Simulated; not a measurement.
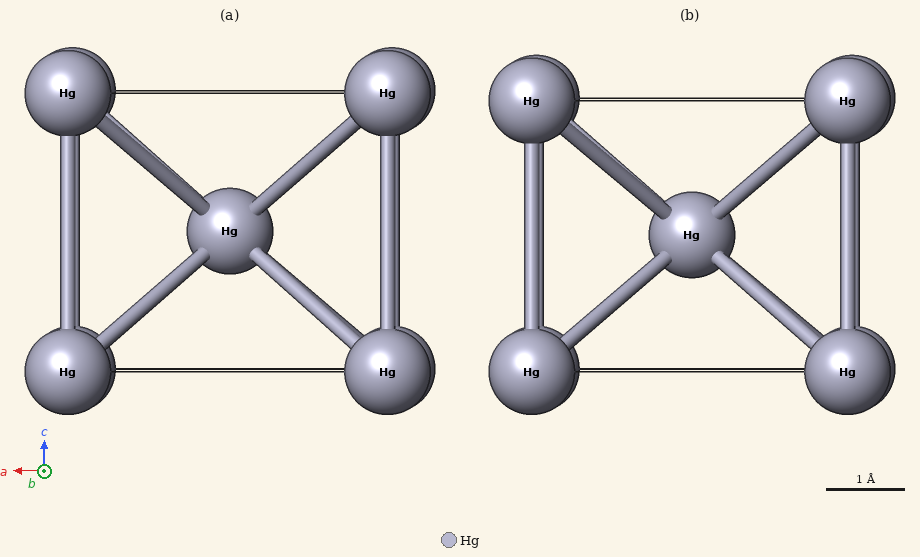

Left: a symmetric starting cell of Hg. Right: the same structure after one change, at the same scale. Style: ball-and-stick. Shown: the conventional cell (2 times the calculation's cell), from a free direction. Lengths and directions refer to the drawn axes.

The calculation used DFT PBE, scalar-relativistic, plane waves, PAW. Settings: plane-wave cutoff 420 eV; k-point mesh 16 × 16 × 16; occupations gaussian; smearing width 0.1 eV; no spin polarisation.

Question: What was changed?

Answer: The cell is strained by −2.7 % along c and −1.2 % across it (volume −5.1 %), the atoms keeping their fractional coordinates. No relaxation follows. The starting cell wasn't computed here and needn't be at equilibrium, so the pressure needn't be due to the change alone.

Question: How do the computed properties respond?

Answer: The pressure is 0.0 GPa (not all of it need come from the change, since the unchanged cell can be under pressure at this level too). The principal stresses (compression positive) are 0.4 GPa along c and −0.2 GPa across it. All forces vanish by symmetry. Near-neighbour distances before and after: Hg–Hg 3.605 → 3.507 Å, Hg–Hg 3.437 → 3.381 Å. The space group stays I4/mmm (No. 139).

Run time: the PBE single point behind this needed 16 s (wall time) on one thread (processor not recorded). Launch command: `dft run input.yaml --threads 1 --pin off --max-ram 1331MiB --backend cpu --events-out ev --progress --plain --runs-dir out`. The program was a development build.
